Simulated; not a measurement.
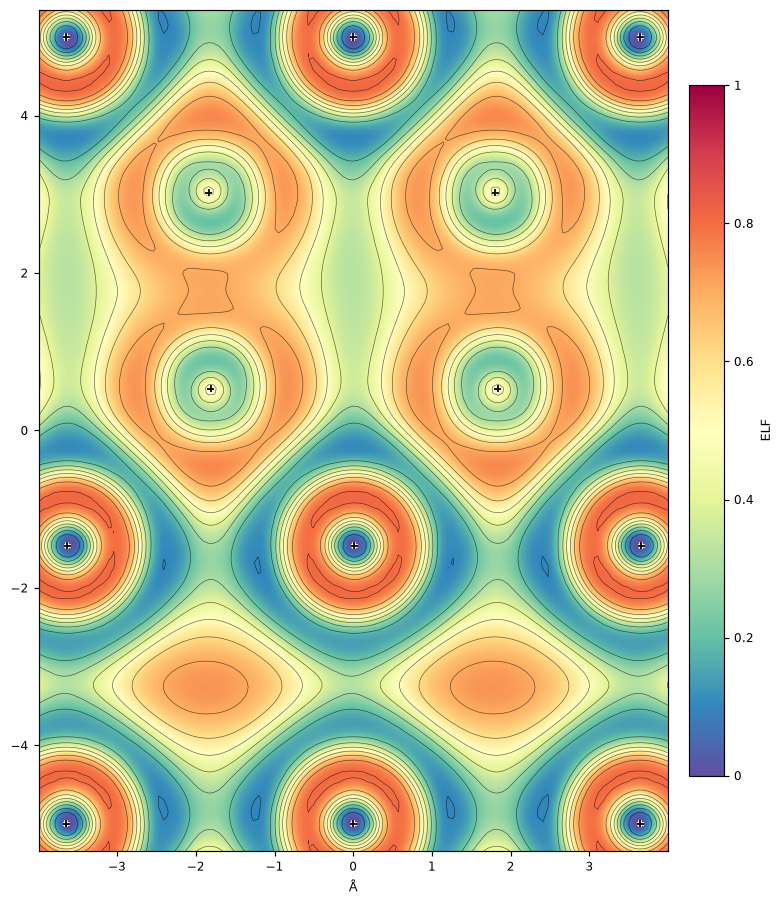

The ELF on a plane through atoms (crosses mark nuclei in the plane).

Theory: DFT PBEsol, scalar-relativistic, plane waves, PAW.

Candidates:
A. Mo, a = 2.74 Å, b = 2.74 Å, c = 10.72 Å, α = 90.00°, β = 90.00°, γ = 120.00°. Space group P6/mmm; a cell that goes back to a database of computed crystals (as listed there, or changed since), not necessarily the ambient phase; not relaxed (largest force 0.9 eV/Å); computed pressure about −6 GPa in this cell; computed without spin polarisation.
B. Zr$_{3}$Si$_{2}$, a = 3.64 Å, b = 7.07 Å, c = 7.07 Å, α = 90.00°, β = 90.00°, γ = 90.00°. Space group P1; a structure from a database of computed crystals, not necessarily the ambient phase; changed on purpose from its base cell (all atoms moved at random (sigma 0.03 A a component)); not relaxed (largest force 0.8 eV/Å).

Which system is this?

Answer. Candidate B: Zr$_{3}$Si$_{2}$ on the (011) plane of the conventional cell, which holds Zr and Si. Zr–Si (2.70 Å): the ELF peaks at about 0.70 in the valence shell of Si, 0.9 Å from its nucleus, and is about 0.30 at the midpoint. Si–Si (2.49 Å): the ELF peaks at about 0.70 between the atoms.

Time and hardware: of two timed runs behind this (PBEsol single point; inputs of 4 to 10 atoms), the shorter took 21 s of wall time and the longer 2.4 min, on 2 threads of Arm Neoverse V2. The hosts were shared, so the times are rough. The program was a development build.
